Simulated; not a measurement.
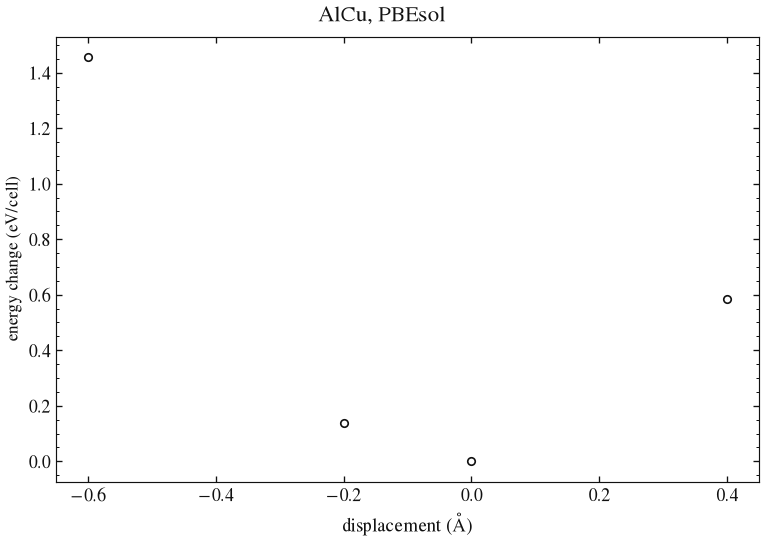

The picture above shows the energy change against displacement for AlCu, space group Pm-3m (No. 221).

Starting cell:
```
CELL_PARAMETERS angstrom
-2.95600 2.95600 2.95600
2.95600 -2.95600 2.95600
2.95600 2.95600 -2.95600
ATOMIC_POSITIONS crystal
Al 0.50000 0.50000 0.00000
Al 0.00000 0.00000 0.00000
Al 0.00000 0.50000 0.50000
Al 0.50000 0.00000 0.50000
Cu 0.50000 0.50000 0.50000
Cu 0.00000 0.00000 0.50000
Cu 0.00000 0.50000 0.00000
Cu 0.50000 0.00000 0.00000
```

Calculation: one atom of a crystal moved along a line, all else fixed, by plane-wave density functional theory with PAW datasets, free energies less that of the undisturbed cell, pressure positive in compression; scalar-relativistic. Level: PBEsol, no spin polarisation.

- wave cutoff: 420 eV
- k mesh: 14×14×14
- occupations: Gaussian
- smearing width: 0.15 eV
- k shift: (0, 0, 0) (mesh steps)
- start: relaxed
- moved atom: 1
- direction: (0.7071, 0.7071, 0) (Cartesian unit vector)

From this curve and the settings, what does the calculation give for the force along the direction (sum over moved atoms) and pressure at the same points?

The force along the direction (sum over moved atoms) falls from 5.66 eV/Å at displacement −0.6 Å to −3.18 eV/Å at 0.4 Å, and changes sign near 0.0 Å. The pressure goes from 6.559 GPa at displacement −0.6 Å to 2.808 GPa at 0.4 Å, not monotonically, with a low of −0.019 GPa at 0.0 Å.

```json
{"displacement (Å)": "-0.6", "force along the direction (sum over moved atoms) (eV/Å)": "5.66", "pressure (GPa)": "6.559"}
{"displacement (Å)": "-0.2", "force along the direction (sum over moved atoms) (eV/Å)": "1.40", "pressure (GPa)": "0.670"}
{"displacement (Å)": "0.0", "force along the direction (sum over moved atoms) (eV/Å)": "0.00", "pressure (GPa)": "-0.019"}
{"displacement (Å)": "0.4", "force along the direction (sum over moved atoms) (eV/Å)": "-3.18", "pressure (GPa)": "2.808"}
```

Timing: 4 of the runs behind this (PBEsol single point; inputs of 8 atoms) took 42 to 69 s of wall time each, on 1 to 2 threads of AMD EPYC (Zen 3) or AMD EPYC 9R45 (Zen 5). Launch command of the longest: `dft run input.yaml --threads 1 --pin off --max-ram 2560MiB --backend cpu --events-out ev --progress --plain --runs-dir out`. The hosts were shared with other jobs. The program was a development build.
